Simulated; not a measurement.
Given this structure:

```cif
data_structure
_symmetry_space_group_name_H-M 'P 1'
_symmetry_Int_Tables_number 1
_cell_length_a 2.9113
_cell_length_b 4.8516
_cell_length_c 4.8516
_cell_angle_alpha 70.128
_cell_angle_beta 88.093
_cell_angle_gamma 88.093
_cell_volume 64.39
loop_
_atom_site_label
_atom_site_type_symbol
_atom_site_fract_x
_atom_site_fract_y
_atom_site_fract_z
_atom_site_occupancy
Al1 Al 0.00000 0.00000 0.00000 1
Al2 Al 0.50000 0.00000 0.50000 1
Al3 Al 0.50000 0.50000 0.00000 1
Al4 Al 0.00000 0.50000 0.50000 1
```

Interpret the file: composition, symmetry and coordination.

Answer. The element is aluminium. Strictly the space group is C2/m (No. 12, within 0.01 Å). It is a distorted form of a face-centred cubic structure, space group Fm-3m (No. 225) within 0.25 Å: face-centred cubic (Cu type). The cell holds four atoms.

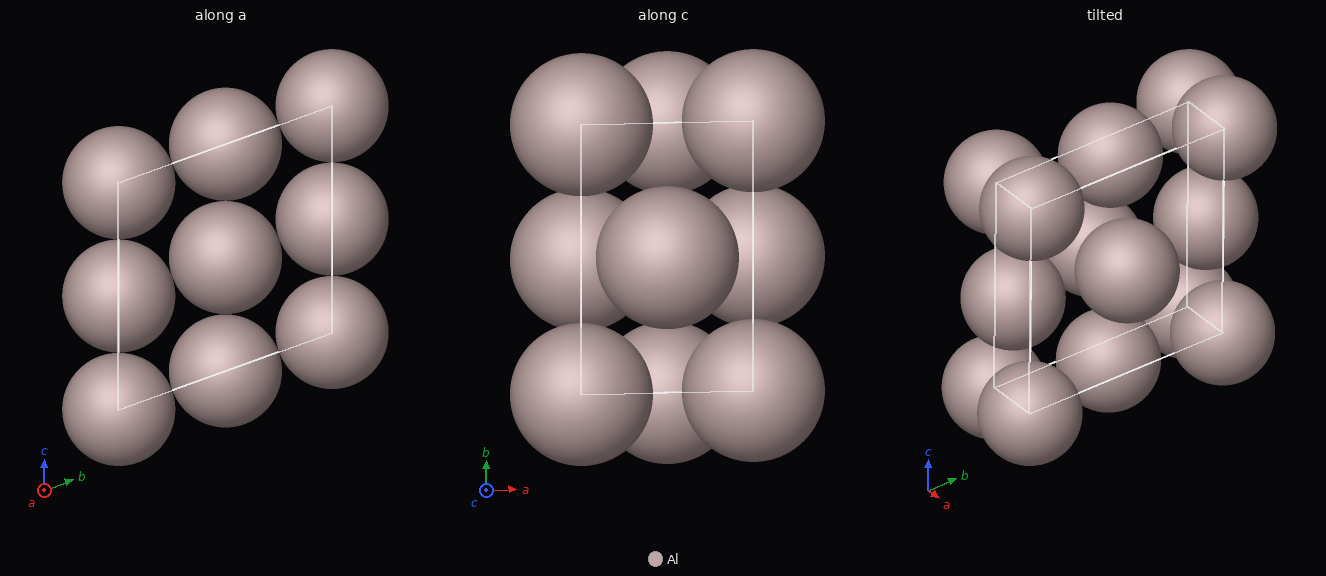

This space-filling model is shown along the a axis, along the c axis and slightly off an axis. Thin lines show the unit cell, with boundary atoms drawn in all their periodic places.

The initial geometry was a structure based on an entry of the Materials Project. It was relaxed with DFT PBE, scalar-relativistic, plane waves, PAW under a constraint or pressure on the cell, so some stress remains.

Timing: the PBE cell relaxation behind this (4 atoms in its input) took 58 s (wall time) on 8 threads of Intel Xeon at 2.5 GHz (Skylake/Cascade Lake), with a peak memory of 0.62 GiB. Command: `dft run input.yaml --threads 8 --pin off --max-ram 20480MiB --backend cpu --events-out ev --progress --plain --runs-dir out`. The host was shared, and the program was a development build.
